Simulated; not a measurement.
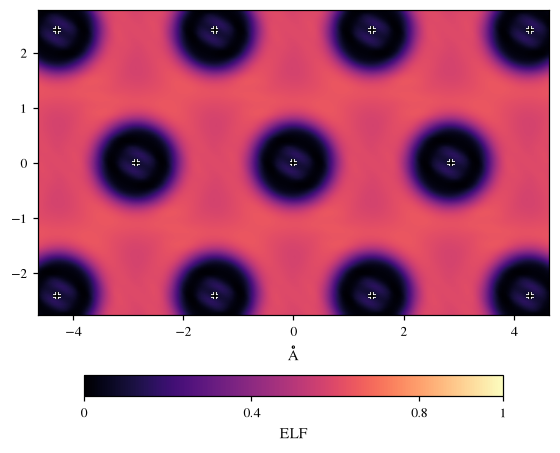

The ELF on a plane through atoms (crosses mark nuclei in the plane).

Level of theory: DFT r2SCAN, scalar-relativistic, plane waves, PAW.

Candidates:
A. Al, a = 2.86 Å, b = 2.86 Å, c = 3.89 Å, α = 90.00°, β = 90.00°, γ = 90.00°. Space group I4/mmm; changed on purpose from its base cell (strain +0.000 along x and y, -0.040 along z, atoms carried along); computed without spin polarisation.
B. CoSn$_{2}$, a = 6.31 Å, b = 6.31 Å, c = 5.44 Å, α = 90.00°, β = 90.00°, γ = 90.00°. Space group I4/mcm; started from the database_140 prototype, which need not be the ambient phase; the program warned that a starting moment wasn't kept; spin-polarised, but the moments vanished.
C. SnO$_{2}$, a = 5.39 Å, b = 3.31 Å, c = 4.71 Å, α = 90.00°, β = 112.43°, γ = 90.00°. Space group C2/m; a structure from a database of computed crystals, not necessarily the ambient phase; changed on purpose from its base cell (strain +0.0300 x Voigt [1, -1, 0, 0, 0, 0], atoms carried along).

> Which candidate gave the map?

Candidate A: Al on the (101) plane of the conventional cell, which holds Al. Al–Al (2.81 Å): the ELF peaks at about 0.65 between the atoms. Al–Al (2.86 Å): the ELF peaks at about 0.60 between the atoms.

Wall time of the runs: r2SCAN single point (2 runs), 11 to 49 s each; r2SCAN cell relaxation (6 atoms), 22 min. They ran on one thread of Arm Neoverse V1. Each time covers all that its run computed. The hosts were shared, so the times are rough. The program was a development build.
